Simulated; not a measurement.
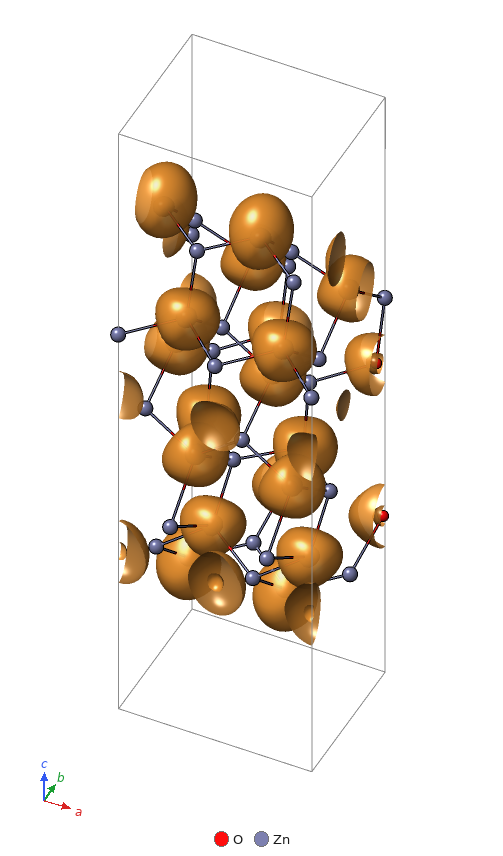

*ZnO (slab). Isosurface of the ELF at 0.6 (orange), seen at an oblique angle. Core shells and regions of very low density are left out. Sticks mark near contacts.*

Method: DFT PBEsol, scalar-relativistic, plane waves, PAW.

### Describe the localisation domains.

The ELF exceeds this value in ten regions wrapped around O (the valence shell of each), counted in one cell of 20 atoms. Counts are for one cell; the picture repeats the cell along the surface.

Values along some short contacts:
Zn–O (1.88 Å): the ELF peaks at about 0.80 in the valence shell of O, 0.6 Å from its nucleus, and is about 0.30 at the midpoint. Zn–O (1.92 Å): the ELF peaks at about 0.85 in the valence shell of O, 0.6 Å from its nucleus, and is about 0.30 at the midpoint: no localised pair shows between them.

The PBEsol relaxation behind this (20 atoms in its input) took 15 min on 2 threads of AMD EPYC 9R45 (Zen 5), with a peak memory of 1.8 GiB. The host was shared with other jobs. The program was a development build.
